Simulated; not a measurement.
## Geometry relaxation of MoS₂ (part 2 of 2)

Continued. System: MoS₂ (R3m, 3 atoms in the cell). Method: DFT PBE, scalar-relativistic, plane waves, PAW, no spin polarisation; cutoff 420 eV, 18×18×18 k-mesh, Gaussian smearing of 0.1 eV. The structure derives from a Materials Project entry. It belongs to a series of runs on one base structure; here: relaxed at 50 GPa.

Geometry of the input (Å; fractional positions):
```
1.4781  0.8534  5.2500
-1.4781  0.8534  5.2500
0.0000  -1.7068  5.2500
Mo 0.9996  0.9996  0.9996
S  0.4300  0.4300  0.4300
S  0.2364  0.2364  0.2364
```

Output, continued
```
relax step   6: F+E_penalty+E_count = -6761.01354139 eV  Δ(F+E_penalty+E_count) = +5.528e-4 eV  max|allowed force component| = 3.180e-3 eV/Å  Δτ_max = 0.0005 Å  P = +50.000 GPa  Ω = 38.432 Å³  energy of the carried Pulay correction = +2.594e-4 eV  (6 SCF iters, accepted)
Initial wavefunctions: pseudopotential atomic-orbital guess (no wavefunctions were taken with the density)
iter 1 solved again at ethr=7.74e-8 eV; its pass at ethr=3.10e-3 eV (dr2=2.01e-5 eV) is discarded
SCF iter   1: F=—  HF=-6761.013264 eV  |F-HF|=—  |Δ(HF+E_count)|=         —  Δρ=5.70e-5  dr2=1.75e-7  ethr=7.74e-8  ⟨swp⟩=3.1  Hψ=81221  notcnv=0
SCF iter   2: F=—  HF=-6761.013292 eV  |F-HF|=—  |Δ(HF+E_count)|=   2.74e-5  Δρ=3.02e-5  dr2=4.74e-8  ethr=6.74e-10  ⟨swp⟩=2.4  Hψ=16569  notcnv=0
SCF iter   3: F=—  HF=-6761.013292 eV  |F-HF|=—  |Δ(HF+E_count)|=   3.49e-8  Δρ=1.42e-6  dr2=2.77e-10  ethr=1.82e-10  ⟨swp⟩=2.9  Hψ=16776  notcnv=0
iter 4 did not close the SCF: its close was put off for the readings that it lacked (scf_convergence_deferred on its scf_iter line)
SCF iter   4: F=-6761.013292 eV  HF=-6761.013292 eV  |F-HF|=1.27e-11  |Δ(HF+E_count)|=  7.19e-11  Δρ=2.76e-7  dr2=2.40e-11  ethr=1.07e-12  ⟨swp⟩=2.0  Hψ=16028  notcnv=0
iter 5 did not close the SCF: its close was put off for the readings that it lacked (scf_convergence_deferred on its scf_iter line)
SCF iter   5: F=-6761.013292 eV  HF=-6761.013292 eV  |F-HF|=4.55e-12  |Δ(HF+E_count)|=  2.73e-12  Δρ=8.65e-8  dr2=4.20e-12  ethr=1.00e-12  ⟨swp⟩=1.0  Hψ=9860  notcnv=0
iter 6 did not close the SCF: its close was put off for the readings that it lacked (scf_convergence_deferred on its scf_iter line)
SCF iter   6: F=-6761.013292 eV  HF=-6761.013292 eV  |F-HF|=0.00e0  |Δ(HF+E_count)|=  9.09e-13  Δρ=7.25e-9  dr2=3.76e-14  ethr=1.00e-12  ⟨swp⟩=1.0  Hψ=9860  notcnv=0
iter 7 did not close the SCF: its close was put off for the readings that it lacked (scf_convergence_deferred on its scf_iter line)
SCF iter   7: F=-6761.013292 eV  HF=-6761.013292 eV  |F-HF|=0.00e0  |Δ(HF+E_count)|=  1.82e-12  Δρ=1.99e-9  dr2=2.35e-15  ethr=1.00e-12  ⟨swp⟩=1.0  Hψ=9860  notcnv=0
SCF iter   8: F=-6761.013292 eV  HF=-6761.013292 eV  |F-HF|=3.64e-12  |Δ(HF+E_count)|=  3.64e-12  Δρ=4.05e-10  dr2=5.62e-17  ethr=1.00e-12  ⟨swp⟩=2.5  Hψ=29426  notcnv=0
SCF 7 converged in 8 iterations: F = -6761.013292 eV  dr2 = 5.62e-17
relax step   7: F+E_penalty+E_count = -6761.01329157 eV  Δ(F+E_penalty+E_count) = +2.498e-4 eV  max|allowed force component| = 3.159e-3 eV/Å  Δτ_max = 0.0000 Å  P = +50.000 GPa  Ω = 38.432 Å³  stress off target by 2.99e-3 GPa  SCF on the basis re-selected at this cell (its energy is not comparable with the rows above)  (8 SCF iters)
```

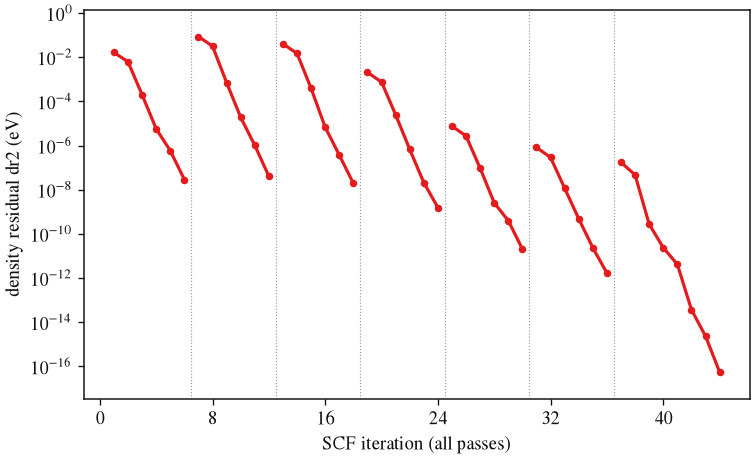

Convergence of the self-consistent field: density residual dr2 against the SCF iteration. The dotted lines part the SCF passes of the relaxation: geometry steps, rejected trials and re-solves on a re-selected basis. The 7 passes take 6 to 8 iterations each, 44 in all.

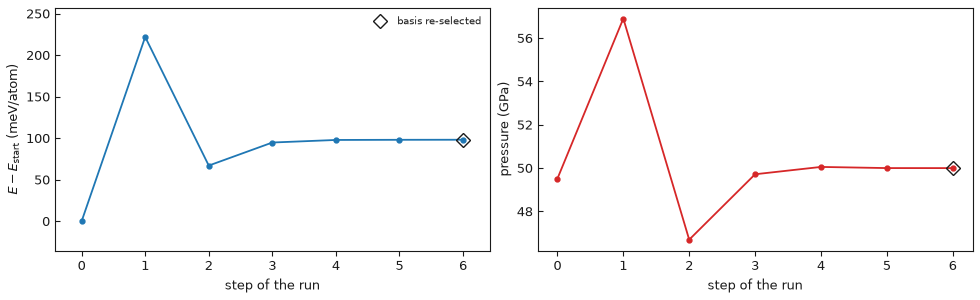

Progress of the relaxation, step by step (the first geometry is step 0 here and step 1 in the log).

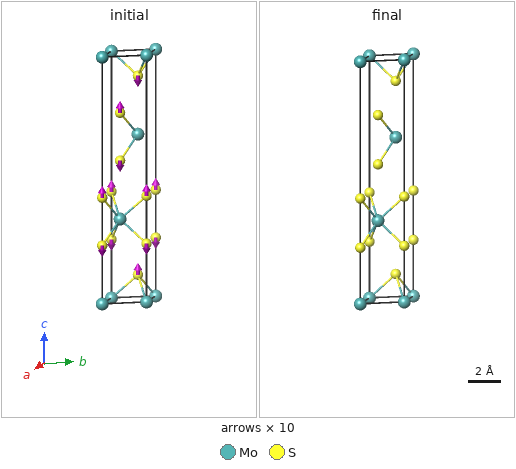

Before (left) and after (right) the relaxation, at one scale (ball-and-stick view of the cell 3 times as large as that of the calculation, set on its symmetry axes, seen slightly off an axis). The pink arrows give the displacements (without the part carried along by the change of the cell), magnified 10 times. The atom that moves furthest relative to the cell is S2 (0.076 Å). Largest moves by element: S 0.076 Å, Mo 0.003 Å. Cell: a = b 2.956 → 2.935 Å (−0.7 %), c 15.750 → 15.460 Å (−1.8 %). Volume −3.3 %. Among the contacts that change: Mo1–S2 2.291 → 2.317 Å, Mo1–S3 2.286 → 2.304 Å. Among the angles that change: S2–Mo1–S3 83.5° → 85.7°. The space group stays R3m (No. 160). The energy rises by 98.1 meV per atom in 5 geometry steps. The largest force component goes from 1.5 to 0.0032 eV/Å. The pressure goes from 49.51 to 50.00 GPa. A last SCF at the same geometry on a re-selected plane-wave basis shifts the energy by +0.1 meV per atom. (Atoms are counted from 1 in the order of the input.)

```
basis re-selected at this cell: Δ(F+E_penalty+E_count) = +2.498e-4 eV, ΔP = -0.001 GPa vs the last step (what re-selecting the basis moved, of the pressure what is left beyond the Pulay correction that the steps carried, after the strain that the cell walked since its last selection, with what the two solves' SCF thresholds leave and, on support functions, any second-order correction that the steps lacked; it is no measure of the basis error at this ecutwfc). This SCF's stress stands 2.99e-3 GPa from its target on what of the cell is left free (relax.cell.stress_tol is 8.00e-2 GPa) and its largest allowed force component is 3.16e-3 eV/Å (relax.f_tol is 8.00e-3 eV/Å): within both
SCF converged after 8 iterations
Free energy (F): -6761.013292 eV
Harris-Foulkes:  -6761.013292 eV  (|F-HF|=3.64e-12)
Internal energy: -6761.011427 eV  (E = F + TS)
E sigma→0 (E₀):  -6761.012359 eV
Entropy (-TS):   -0.001864 eV (-0.621 meV/atom)
Fermi energy:    17.970506 eV
--- Per-component energies (eV) ---
  E_band       = -2.237779
  E_kinetic    = 676.105337
  E_local      = -1267.711499  (includes V_loc(G=0)·N_el)
  E_nonlocal   = 201.091169
  E_hartree    = 479.058416
  E_xc         = -385.802539
  E_vxc        = -414.943676  (∫ρ·V_xc dr)
  E_paw        = -4402.775192  (= ΣΔE_a)
  E_vpaw       = -154.895985  (= ΣTr[D̂ρ^β])
  E_aug_tail   = 0.000043  (compensation charges beyond the density's cutoff)
  E_ewald      = -2060.977163
  E_smearing   = -0.001864  (= −TS)
  E_closure    = 0.000000  (closes the sum)
  Σ components = -6761.013292   (vs F -6761.013292, Δ=0.00e0)
--- Forces (eV/Å), atoms counted from 1 ---
  atom   1  Mo    -0.00000000    -0.00000000    -0.00315889
  atom   2  S     -0.00000000    -0.00000000     0.00163925
  atom   3  S      0.00000000     0.00000000     0.00151971
  max |Σ_I F_I| component: 7.38e-8 eV/Å
--- Stress (GPa, compression-positive) ---
       49.997781       0.000000      -0.000000
        0.000000      49.997781       0.000000
       -0.000000       0.000000      50.002995
  P = ⅓ Tr σ = 49.9995 GPa (499.995 kbar)
--- Band table (eV; the first three rows and the last of 580) ---
  k-point 0: bands = ["-43.9818", "-18.3639", "-17.7616", "-17.7616", "-0.1448", "3.8853", "8.3057", "13.9862", "13.9862", "15.1045", "15.1045", "15.1243", "18.2588", "19.2184", "19.2184", "20.5257", "20.5257"]
  k-point 1: bands = ["-43.9785", "-18.3584", "-17.7885", "-17.7675", "-0.0787", "3.8909", "8.3862", "13.8437", "14.0559", "14.9149", "14.9836", "15.1570", "17.9469", "19.3013", "19.4240", "20.3260", "20.4917"]
  k-point 2: bands = ["-43.9691", "-18.3423", "-17.8654", "-17.7844", "0.1169", "3.9089", "8.6114", "13.4556", "14.2497", "14.4248", "14.6821", "15.2416", "17.2850", "19.4759", "19.6163", "20.0621", "20.4178"]
  k-point 579: bands = ["-43.9817", "-18.3676", "-17.7616", "-17.7616", "0.7917", "1.9924", "11.5170", "12.0753", "13.8452", "13.8452", "15.4018", "15.4018", "18.5230", "19.2120", "19.2120", "20.2017", "20.2017"]
--- Relaxed structure (6 steps of the walk, 6 accepted, 1 SCFs on fresh bases) ---
  F+E_penalty+E_count = -6761.01329157 eV   max|allowed force component| = 3.159e-3 eV/Å   (the final SCF, on the basis selected at the relaxed cell)
  cell:  # Å, volume = 38.4322 Å³
    - [1.4672741293606886, 0.8471311135613672, 5.153266474545764]
    - [-1.4672741293606886, 0.8471311135613672, 5.153266474545764]
    - [-1.4558598080642988e-17, -1.6942622271227343, 5.153266474545764]
  atoms:
    - { symbol: Mo, position: [0.9993701561103994, 0.9993701561103994, 0.9993701561103994] }
    - { symbol: S, position: [0.4349396504219483, 0.4349396504219483, 0.4349396504219483] }
    - { symbol: S, position: [0.23169119336765245, 0.23169119336765245, 0.23169119336765245] }
```

Trajectory as extended XYZ (Å, eV, eV/Å), 7 frames, from step=1 to step=7
```
3
Lattice="1.4781 0.8534 5.2500 -1.4781 0.8534 5.2500 0.0000 -1.7068 5.2500" Properties=species:S:1:pos:R:3:forces:R:3 step=1 energy=-6761.30774 pressure_GPa=49.51
Mo    0.0000    0.0000   15.7437    0.0000   0.0000  -0.0156
S     0.0000    0.0000    6.7726    0.0000   0.0000   1.4991
S     0.0000    0.0000    3.7234    0.0000   0.0000  -1.4834
3
Lattice="1.4480 0.8360 5.1417 -1.4480 0.8360 5.1417 0.0000 -1.6720 5.1417" Properties=species:S:1:pos:R:3:forces:R:3 step=2 energy=-6760.64206 pressure_GPa=56.90
Mo    0.0000    0.0000   15.4185    0.0000   0.0000  -0.2390
S     0.0000    0.0000    6.7293    0.0000   0.0000  -0.1174
S     0.0000    0.0000    3.5506    0.0000   0.0000   0.3564
3
Lattice="1.4738 0.8509 5.1494 -1.4738 0.8509 5.1494 0.0000 -1.7018 5.1494" Properties=species:S:1:pos:R:3:forces:R:3 step=3 energy=-6761.10662 pressure_GPa=46.69
Mo    0.0000    0.0000   15.4385    0.0000   0.0000  -0.0143
S     0.0000    0.0000    6.7237    0.0000   0.0000  -0.2242
S     0.0000    0.0000    3.5746    0.0000   0.0000   0.2385
3
Lattice="1.4670 0.8470 5.1592 -1.4670 0.8470 5.1592 0.0000 -1.6940 5.1592" Properties=species:S:1:pos:R:3:forces:R:3 step=4 energy=-6761.02334 pressure_GPa=49.72
Mo    0.0000    0.0000   15.4682    0.0000   0.0000  -0.0139
S     0.0000    0.0000    6.7313    0.0000   0.0000  -0.0071
S     0.0000    0.0000    3.5864    0.0000   0.0000   0.0210
3
Lattice="1.4674 0.8472 5.1528 -1.4674 0.8472 5.1528 0.0000 -1.6944 5.1528" Properties=species:S:1:pos:R:3:forces:R:3 step=5 energy=-6761.01409 pressure_GPa=50.05
Mo    0.0000    0.0000   15.4486    0.0000   0.0000  -0.0047
S     0.0000    0.0000    6.7230    0.0000   0.0000   0.0152
S     0.0000    0.0000    3.5820    0.0000   0.0000  -0.0105
3
Lattice="1.4673 0.8471 5.1533 -1.4673 0.8471 5.1533 0.0000 -1.6943 5.1533" Properties=species:S:1:pos:R:3:forces:R:3 step=6 energy=-6761.01354 pressure_GPa=50.00
Mo    0.0000    0.0000   15.4501    0.0000   0.0000  -0.0032
S     0.0000    0.0000    6.7241    0.0000   0.0000   0.0016
S     0.0000    0.0000    3.5819    0.0000   0.0000   0.0016
3
Lattice="1.4673 0.8471 5.1533 -1.4673 0.8471 5.1533 0.0000 -1.6943 5.1533" Properties=species:S:1:pos:R:3:forces:R:3 step=7 energy=-6761.01329 pressure_GPa=50.00
Mo    0.0000    0.0000   15.4501    0.0000   0.0000  -0.0032
S     0.0000    0.0000    6.7241    0.0000   0.0000   0.0016
S     0.0000    0.0000    3.5819    0.0000   0.0000   0.0015
```

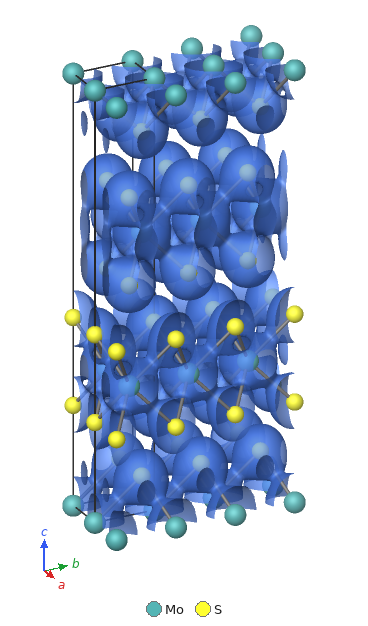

Isosurface of the valence electron density at 0.6 e/Å³ (blue), seen slightly off an axis. Sticks mark near contacts. The outline is the cell set on symmetry axes. At this value the density is joined into sheets; it holds about 70 % of the electrons treated as valence (semicore included). On the grid the lowest density along these lines, outside the cores, is 0.72 e/Å³ (Mo–S, 2.30 Å). The plotted fields are those of the smooth pseudo-waves, so they aren't physical inside the PAW spheres.

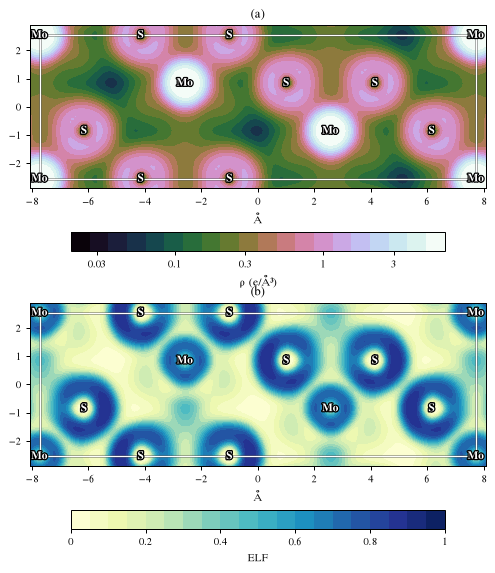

(a) valence charge density (pseudo); (b) ELF on the (110) plane of the conventional cell. Mo–S (2.30 Å): the density is about 0.72 e/Å³ at the midpoint; the ELF is about 0.45 at the midpoint. Away from the nuclei the density in this plane falls to 0.06 e/Å³ at its lowest. The strong features right at Mo lie inside the PAW spheres (semicore, d or f shells) and say nothing about bonding.

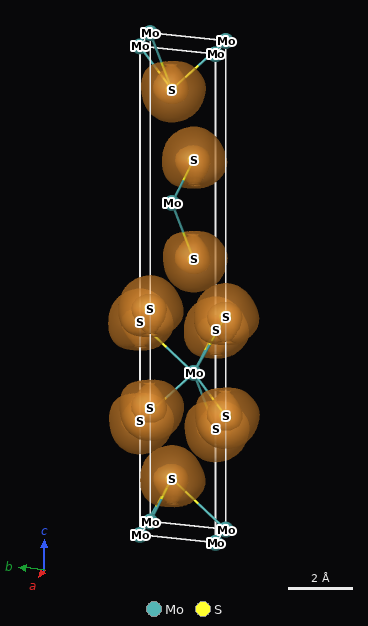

Isosurface of the ELF at 0.7 (orange), seen at an oblique angle. Only the valence region is drawn (cores and ρ < 0.01 e/Å³ removed). Sticks mark near contacts. The outline is the cell set on symmetry axes. Profiles from the grid: Mo–S (2.30 Å): the ELF is about 0.45 at the midpoint.

Key numbers

```tsv
quantity	value
outcome	converged
space group (tolerance 0.01 Å)	R3m (160)
electrons treated	26
free energy	−6761.0133 eV
Fermi energy	17.971 eV
gap on the k-point mesh	none (metallic)
pressure	50.00 GPa
final volume	38.43 Å³
largest force (length of the vector) at the end	0.003 eV/Å
final cell	a = 5.425 Å, b = 5.425 Å, c = 5.425 Å, α = 31.39°, β = 31.39°, γ = 31.39°
wall time	5.5 min
peak memory	0.7 GiB
```

The cell was relaxed to the target pressure of the input; what is minimised is then the enthalpy E + pV.

Hardware used: one thread of Arm Neoverse V1. The host was shared, and the program was a development build.
